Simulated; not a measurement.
Run report: TiO2, single-point calculation

The run: single-point calculation of TiO2 (P4₂/mnm, 6 atoms in the cell). Method and program: DFT, PBE, PAW, plane waves, scalar-relativistic, spin-polarised.

The structure derives from an entry of the Crystallography Open Database. It belongs to a series of runs on one base structure; here: default SCF settings. Figures and captions count atoms from 1; the log counts them from 0 in places.

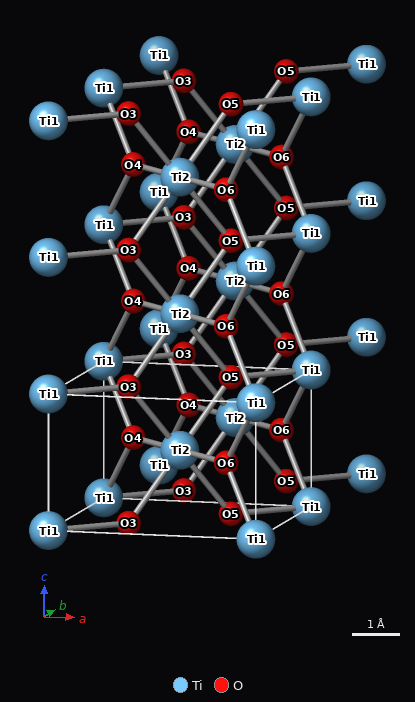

*The structure as given in the input (ball-and-stick view of the cell of the calculation, repeated 1 × 2 × 3, seen slightly off an axis; atoms are numbered from 1 in the order of the input).*

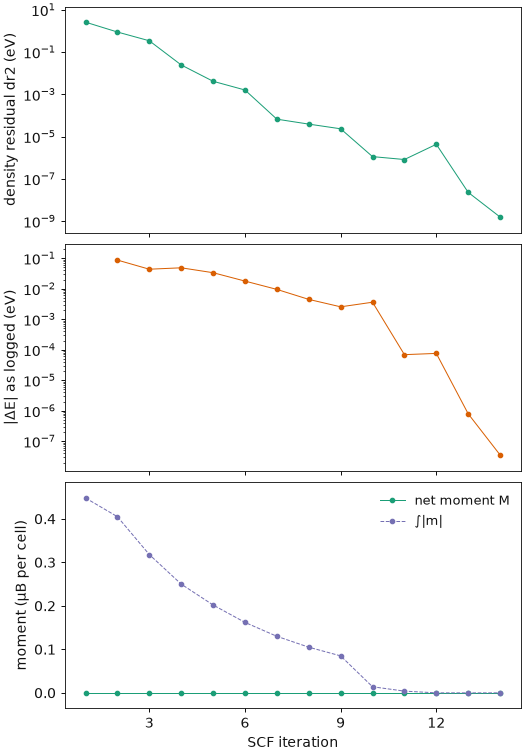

*Convergence of the self-consistent field: density residual dr2, size of the energy change and magnetic moment against the SCF iteration.*

The residual comes down, with one marked jump up, by a factor of about 5, at step 12. The net moment stays at 0.0 μB per cell, and ∫|m| falls to zero.

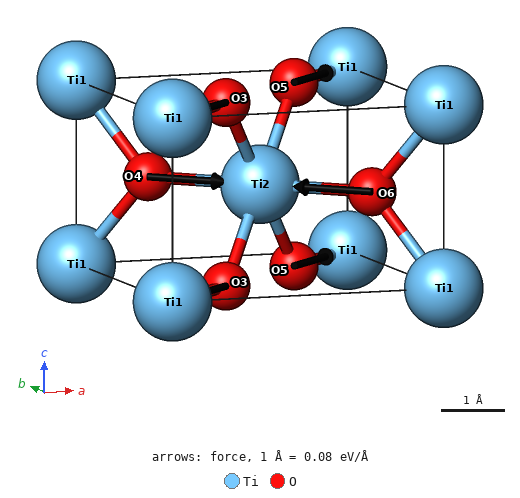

*Forces on the atoms as black arrows (ball-and-stick view of the cell of the calculation, seen slightly off an axis; atoms are numbered from 1 in the order of the input).*

The largest act on all 4 O atoms (0.11 eV/Å). The geometry is not a stationary point of this energy.

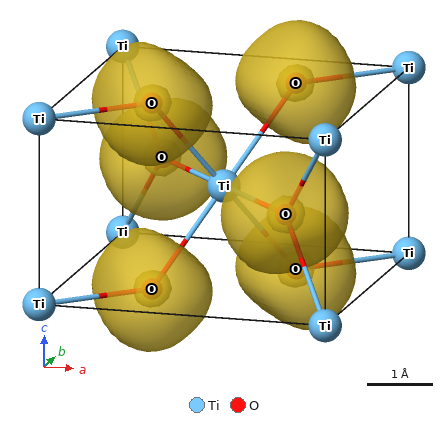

*Isosurface of the ELF at 0.6 (yellow), seen slightly off an axis. Core shells and regions of very low density are left out. Sticks mark near contacts. The outline is the cell set on symmetry axes.*

Profiles from the grid: Ti–O (1.95 Å): the ELF is about 0.20 at the midpoint. In a PAW calculation such maps are meaningful between the atoms, not at the nuclei.

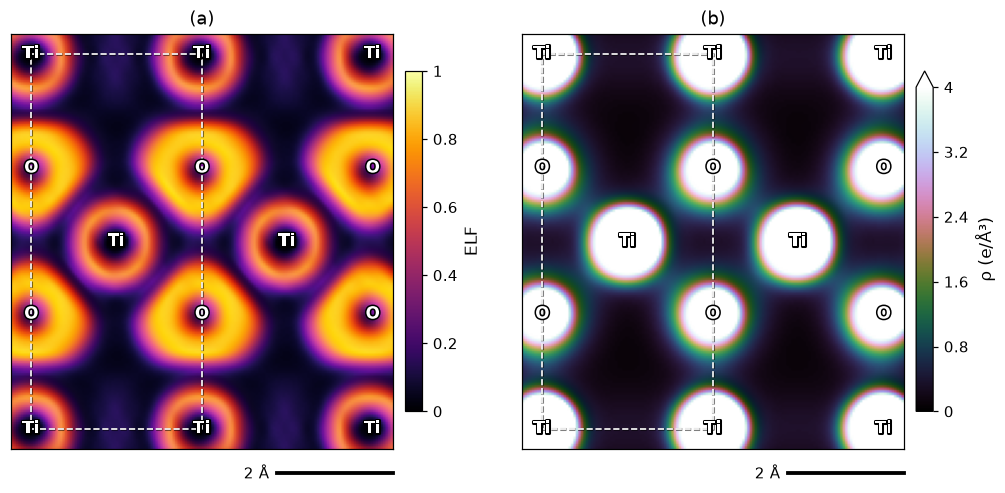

*(a) ELF; (b) valence pseudo-density on the (11̄0) plane of the conventional cell.*

The plane passes through Ti and O nuclei. Ti–O (1.95 Å): the density is about 0.73 e/Å³ at the midpoint; the ELF is about 0.20 at the midpoint. Away from the nuclei the density in this plane falls to 0.06 e/Å³ at its lowest. The strong features right at Ti lie inside the PAW spheres (semicore, d or f shells) and say nothing about bonding.

These pictures come from the run below.

Input file
```yaml
crystal:
  lattice:
    - [4.593, 0.0, 0.0]
    - [0.0, 4.593, 0.0]
    - [0.0, 0.0, 2.959]
  atoms:
    - { symbol: Ti, position: [0.0, 0.0, 0.0], spin: 1.0 }
    - { symbol: Ti, position: [0.5, 0.5, 0.5], spin: 1.0 }
    - { symbol: O, position: [0.3051, 0.3051, 0.0] }
    - { symbol: O, position: [0.1949, 0.8051, 0.5] }
    - { symbol: O, position: [0.6949, 0.6949, 0.0] }
    - { symbol: O, position: [0.8051, 0.1949, 0.5] }
magnetization:
  spin_polarized: true
hamiltonian:
  xc: pbe
  pseudopotentials: { kind: paw }
basis:
  ecutwfc: 420
kpoints:
  mp_grid: { grid: [5, 5, 7] }
scf:
  occupations: { method: fermi_dirac, width: 0.03 }
  lower_state_search: "off"
output:
  forces: true
  stress: true
  write_density: true
  write_potential: true
  elf: true
  volumetric_format: npy
```

Command:
```bash
dft run input.yaml --threads 2 --pin off --max-ram 5120MiB --backend cpu --events-out ev --progress --plain --runs-dir out
```

What the program printed
```
Engine: dft, x86_64-unknown-linux-gnu
Pseudopotentials: kind: paw
Pseudopotential: Ti, paw, valence charge 12, recommended cutoff 420 eV (normal), Ti.paw
Pseudopotential: O, paw, valence charge 6, recommended cutoff 420 eV (normal), O.paw
Functional definition: PBE
  parameter kappa = 0.804
  parameter beta = 0.06672455060314922
  exchange = pbe_x(kappa = kappa, mu = beta*pi^2/3)
  correlation = pbe_c(beta = beta)
Crystal: 6 atoms, lattice volume = 62.422 Å³
Basis set: ecut = 420 eV, 1217 PW (Γ), exchange–correlation on 64×64×40 points (8 copies of the dense FFT grid, shifted against one another)
Bands: 31, of which v1, the nominal top of the filled ones, is band 24 counted from 1 (23 counted from 0)
Symmetry: 16 space group operations
Space group: P42/mnm (ITA 136), of the structure as read, at distance tolerance 4.0e-5 Å
Magnetic group: BNS 136.495 (UNI 1155), of the structure as read, at distance tolerance 4.0e-5 Å
k-points: 24 of 175
Non-local potential: Ti, projectors of the file, l = 0: 3, l = 1: 2, l = 2: 3, l = 3: 1
Non-local potential: O, projectors of the file, l = 0: 2, l = 1: 2, l = 2: 1
PAW form: soft (Blöchl's): semilocal exchange-correlation on the pseudo side does not see the compensation charge
PAW one-centre angular grid: Ti, 590 points (default); XC on 64 Gauss nodes
PAW one-centre angular grid: O, 110 points (default); XC on 64 Gauss nodes
Initial density: superposition of atomic densities (chi_scale 0.1, normalization cell, long waves kept (reshape's long-wave potential 0.00 eV rms))
Starting moments: Σ|m| = 2 μB on 2 of 6 sites
Initial wavefunctions: pseudopotential atomic-orbital guess
Functional: x = pbe(κ = 0.804, μ = 0.2195149727645171), c = pbe(β = 0.06672455060314922)
SCF iter   1: F=—  HF=-7277.203883 eV  |F-HF|=—  |Δ(HF+E_count)|=         —  Δρ=5.65e-2 (↑5.65e-2 ↓5.57e-2)  dr2=2.59e0  dr2_m=1.18e0  M=0.000 μB ∫|m|=0.448 μB  β_m=0.30  ethr=3.10e-3  ⟨swp⟩=6.1  Hψ=5937  notcnv=0
preconditioner: auto → Resta (q_TF=auto, 2.611 Å⁻¹)  ε∞=8.1  [insulator: Δε(μ)=1.758 eV  Ē_g=10.008 eV  σ=0.030 eV  W_gap=1.00  n_scr=18 (ndim 8)  ℏωp=26.6 eV  f_vac=0.000  D(μ)=0.00/eV (n_scr^D=0)  ε∞_Penn≈8.1]
spin=Collinear: Resta preconditioning applied to the charge; magnetization (m = ρ↑ − ρ↓) channel mixes plain (no charge-response kernel on spin).
SCF iter   2: F=—  HF=-7277.116960 eV  |F-HF|=—  |Δ(HF+E_count)|=   8.69e-2  Δρ=4.21e-2 (↑3.39e-2 ↓4.21e-2)  dr2=8.85e-1  dr2_m=6.01e-1  M=0.000 μB ∫|m|=0.405 μB  β_m=0.30  ethr=3.10e-3  ⟨swp⟩=2.3  Hψ=2365  notcnv=0  defer=60
SCF iter   3: F=—  HF=-7277.160517 eV  |F-HF|=—  |Δ(HF+E_count)|=   4.36e-2  Δρ=2.92e-2 (↑2.46e-2 ↓2.92e-2)  dr2=3.41e-1  dr2_m=3.25e-1  M=0.000 μB ∫|m|=0.318 μB  β_m=0.30  ethr=1.84e-3  ⟨swp⟩=1.6  Hψ=1570  notcnv=0  defer=60
SCF iter   4: F=—  HF=-7277.208991 eV  |F-HF|=—  |Δ(HF+E_count)|=   4.85e-2  Δρ=1.96e-2 (↑1.96e-2 ↓1.63e-2)  dr2=2.45e-2  dr2_m=1.76e-1  M=0.000 μB ∫|m|=0.250 μB  β_m=0.30  ethr=7.09e-4  ⟨swp⟩=2.0  Hψ=2458  notcnv=0  defer=60
SCF iter   5: F=—  HF=-7277.242503 eV  |F-HF|=—  |Δ(HF+E_count)|=   3.35e-2  Δρ=1.33e-2 (↑1.33e-2 ↓1.28e-2)  dr2=4.14e-3  dr2_m=9.56e-2  M=0.000 μB ∫|m|=0.202 μB  β_m=0.30  ethr=5.10e-5  ⟨swp⟩=2.2  Hψ=2769  notcnv=0  defer=60
SCF iter   6: F=—  HF=-7277.260341 eV  |F-HF|=—  |Δ(HF+E_count)|=   1.78e-2  Δρ=9.76e-3 (↑9.53e-3 ↓9.76e-3)  dr2=1.60e-3  dr2_m=5.25e-2  M=0.000 μB ∫|m|=0.162 μB  β_m=0.30  ethr=8.63e-6  ⟨swp⟩=2.4  Hψ=2574  notcnv=0  defer=60
SCF iter   7: F=—  HF=-7277.269844 eV  |F-HF|=—  |Δ(HF+E_count)|=   9.50e-3  Δρ=7.21e-3 (↑7.21e-3 ↓7.10e-3)  dr2=6.67e-5  dr2_m=2.93e-2  M=0.000 μB ∫|m|=0.130 μB  β_m=0.30  ethr=3.32e-6  ⟨swp⟩=2.0  Hψ=2616  notcnv=0  defer=60
SCF iter   8: F=—  HF=-7277.274316 eV  |F-HF|=—  |Δ(HF+E_count)|=   4.47e-3  Δρ=5.38e-3 (↑5.38e-3 ↓5.35e-3)  dr2=3.90e-5  dr2_m=1.65e-2  M=0.000 μB ∫|m|=0.105 μB  β_m=0.30  ethr=1.39e-7  ⟨swp⟩=2.0  Hψ=2619  notcnv=0  defer=60
Mixer restart at iter 8: flushing history
spin-set hold released at iteration 8 (site moments contracting): the magnetisation degrees of freedom join the quasi-Newton model from the next iteration; the mixer history was flushed
SCF iter   9: F=—  HF=-7277.276865 eV  |F-HF|=—  |Δ(HF+E_count)|=   2.55e-3  Δρ=4.06e-3 (↑4.06e-3 ↓4.04e-3)  dr2=2.34e-5  dr2_m=9.39e-3  M=0.000 μB ∫|m|=0.085 μB  β_m=0.65  ethr=8.13e-8  ⟨swp⟩=2.0  Hψ=2517  notcnv=0  defer=60
SCF iter  10: F=—  HF=-7277.280478 eV  |F-HF|=—  |Δ(HF+E_count)|=   3.61e-3  Δρ=4.76e-4 (↑4.76e-4 ↓4.64e-4)  dr2=1.13e-6  dr2_m=1.26e-4  M=0.000 μB ∫|m|=0.014 μB  β_m=0.82  ethr=4.87e-8  ⟨swp⟩=3.0  Hψ=3464  notcnv=0  defer=60
SCF iter  11: F=—  HF=-7277.280546 eV  |F-HF|=—  |Δ(HF+E_count)|=   6.89e-5  Δρ=1.28e-4 (↑1.00e-4 ↓1.28e-4)  dr2=8.24e-7  dr2_m=7.34e-6  M=0.000 μB ∫|m|=0.004 μB  β_m=0.91  ethr=2.35e-9  ⟨swp⟩=3.0  Hψ=3368  notcnv=0  defer=60
SCF iter  12: F=—  HF=-7277.280471 eV  |F-HF|=—  |Δ(HF+E_count)|=   7.57e-5  Δρ=4.68e-5 (↑4.68e-5 ↓3.98e-5)  dr2=4.32e-6  dr2_m=1.87e-8  M=0.000 μB ∫|m|=0.000 μB  β_m=0.65  ethr=1.72e-9  ⟨swp⟩=2.6  Hψ=2885  notcnv=0  defer=60
iter 13 did not close the SCF: its close was put off for a magnetic moment that had not settled (scf_convergence_deferred on its scf_iter line)
SCF iter  13: F=-7277.280470 eV  HF=-7277.280470 eV  |F-HF|=2.30e-8  |Δ(HF+E_count)|=   7.92e-7  Δρ=6.48e-6 (↑5.67e-6 ↓6.48e-6)  dr2=2.30e-8  dr2_m=1.69e-8  M=0.000 μB ∫|m|=0.000 μB  β_m=0.83  ethr=2.08e-10  ⟨swp⟩=11.0  Hψ=9920  notcnv=0
SCF iter  14: F=-7277.280470 eV  HF=-7277.280470 eV  |F-HF|=9.28e-10  |Δ(HF+E_count)|=   3.55e-8  Δρ=8.10e-7 (↑8.10e-7 ↓6.83e-7)  dr2=1.57e-9  dr2_m=4.20e-11  M=0.000 μB ∫|m|=0.000 μB  ethr=4.79e-11  ⟨swp⟩=5.0  Hψ=7866  notcnv=0
WARN: the starting moments were not kept: the SCF closed with an absolute magnetisation of 7.3e-6 μB, where they sum to 2 μB in size (2 sites). That is at most 0.1 of that sum. Measured as dr2_m measures the in/out step, that magnetisation stands 7.5e-12 eV from none, at or under the dr2_threshold of 1.0e-7 eV: it is no larger than a step whose dr2_m would equal this threshold. The system may hold no moment; this SCF shows only that its start led to no more than that. To try another start: raise the starting moments (crystal.atoms[].spin, magnetization.per_species, magnetization.initial_magnetization, or on a non-collinear deck that types none of these the spinor_matrix: blocks that start its atoms; where the total moment is fixed, keep their sum and leave initial_magnetization as it is; typed ones take the place of any that the run laid by itself, positive ones on a crystal's lanthanoids without a Hubbard term where scf.initial_density.shell_occupations: [] is typed) or, if the notice of its spin-set hold's release reads "site moments contracting" or "site moments show no strong build", lengthen the hold (scf.mixing.spin_hold: { on: { confirm: 4 } }). Each may lead to a state that holds a moment. A second SCF, from the converged charge density, with the starting moments and any scf.initial_density.shell_occupations laid on it anew, would have followed, and was not run: the deck does not ask for one (magnetization.retry_lost_moments is false, the default). To let it run, set magnetization.retry_lost_moments: true and run the deck again, where that key's refused combinations let it; where memory then withholds it, that run's warning says so.
SCF 1 converged in 14 iterations: F = -7277.280470 eV  dr2 = 1.57e-9
  greatest PAW one-centre occupation: 0.999 electrons in one spin orbital (limit 2), on the Ti atom at site 1 (counted from 0), in its partial waves of l = 0
SCF converged after 14 iterations
Magnetization: 0.0000 μB (24.0000 up, 24.0000 down)
Absolute magnetization: 0.0000 μB (∫|ρ↑−ρ↓|, with the PAW one-centre terms)
Spin contamination: 0.0000 ħ² per cell (⟨S²⟩ above its minimum at these occupations)
Per-site moments (μB) at R_I (Å): [(-1.099237951149664e-6, 0.8032212157365887), (-1.0992379511173286e-6, 0.8032212157365887), (7.365014680443727e-7, 0.8032212157365888), (7.365014680394347e-7, 0.8032212157365887), (7.36501467991682e-7, 0.8032212157365887), (7.365014680343448e-7, 0.8032212157365887)]
Free energy (F): -7277.280470 eV
Harris-Foulkes:  -7277.280470 eV  (|F-HF|=9.28e-10)
Internal energy: -7277.280470 eV  (E = F + TS)
E sigma→0 (E₀):  -7277.280470 eV
Fermi energy:    10.071382 eV
--- Per-component energies (eV) ---
  E_band       = -390.799892
  E_kinetic    = 1247.420416
  E_local      = -3085.944390  (includes V_loc(G=0)·N_el)
  E_nonlocal   = 196.435002
  E_hartree    = 1175.615254
  E_xc         = -492.918227
  E_vxc        = -624.296044  (∫ρ·V_xc dr)
  E_paw        = -2721.977531  (= ΣΔE_a)
  E_vpaw       = -475.654783  (= ΣTr[D̂ρ^β])
  E_aug_tail   = 0.010069  (compensation charges beyond the density's cutoff)
  E_ewald      = -3595.921062
  E_smearing   = -0.000000  (= −TS)
  E_closure    = -0.000000  (closes the sum)
  Σ components = -7277.280470   (vs F -7277.280470, Δ=0.00e0)
--- Forces (eV/Å), atoms counted from 1 ---
  atom   1  Ti     0.00000000    -0.00000000     0.00000000
  atom   2  Ti     0.00000000     0.00000000     0.00000000
  atom   3  O     -0.07996387    -0.07996387     0.00000000
  atom   4  O      0.07996387    -0.07996387     0.00000000
  atom   5  O      0.07996387     0.07996387     0.00000000
  atom   6  O     -0.07996387     0.07996387     0.00000000
  max |Σ_I F_I| component: 2.78e-17 eV/Å
--- Stress (GPa, compression-positive) ---
        5.508888       0.000000       0.000000
        0.000000       5.508888       0.000000
        0.000000       0.000000       4.568698
  P = ⅓ Tr σ = 5.1955 GPa (51.955 kbar)
--- Band table (eV; the first three rows and the last of 48) ---
  k-point 0 ↑: bands = ["-47.7177", "-47.7005", "-24.0388", "-24.0388", "-23.8715", "-23.8715", "-23.8321", "-23.7972", "-9.0718", "-7.9039", "-7.1532", "-7.1532", "3.3739", "3.7855", "4.2290", "5.3017", "5.3017", "6.5948", "6.5948", "7.1584", "8.4362", "8.6973", "8.6973", "9.1339", "11.0341", "11.3457", "11.5653", "11.6527", "11.6527", "13.5391", "13.7272"]
  k-point 1 ↑: bands = ["-47.7092", "-47.6937", "-24.0163", "-24.0163", "-23.9179", "-23.8876", "-23.8678", "-23.8678", "-8.8612", "-7.7857", "-7.2530", "-7.2530", "3.6654", "4.0050", "4.4628", "5.1148", "5.1148", "6.5837", "6.9684", "6.9684", "7.6624", "8.3029", "8.3029", "9.0260", "11.4430", "11.4835", "11.5157", "11.9079", "11.9079", "13.5623", "13.8315"]
  k-point 2 ↑: bands = ["-47.6896", "-47.6789", "-24.1057", "-24.0864", "-23.9622", "-23.9622", "-23.8626", "-23.8626", "-8.3422", "-7.5572", "-7.4756", "-7.4756", "4.3586", "4.4913", "5.0573", "5.0573", "5.1394", "5.5914", "6.3928", "7.4224", "7.4224", "7.4714", "7.4714", "8.4757", "11.4139", "11.7793", "12.1357", "12.4182", "12.4182", "13.1009", "14.3409"]
  k-point 23 ↓: bands = ["-47.6705", "-47.6701", "-24.2494", "-24.2461", "-23.9111", "-23.9049", "-23.8708", "-23.8692", "-7.8570", "-7.7376", "-7.5421", "-7.4172", "4.2391", "4.4578", "4.6542", "4.7947", "5.5073", "5.7764", "6.5134", "6.5475", "7.6571", "7.7820", "8.2672", "8.4120", "11.4811", "11.8557", "12.2844", "12.3150", "12.3674", "12.6915", "14.4979"]
```

Results in brief

| quantity | value |
| --- | --- |
| outcome | converged |
| space group (tolerance 0.01 Å) | P4₂/mnm (136) |
| electrons treated | 48 |
| free energy | −7277.2805 eV |
| Fermi energy | 10.071 eV |
| gap on the k-point mesh | 1.90 eV |
| net moment of the cell | 0.00 μB |
| integrated absolute moment | 0.00 μB |
| pressure | 5.20 GPa |
| largest force (length of the vector) | 0.113 eV/Å |
| hardware | 2 threads of AMD EPYC (Zen 5), 16 GiB of memory available, shared host |
| wall time | 2.9 s (CPU time 4.6 s) |
| peak memory | 0.44 GiB |

Remarks

Warnings of the run: starting moments were lost or changed. The cell is under a pressure of 5.2 GPa at this level, so it is not at its volume of zero pressure.
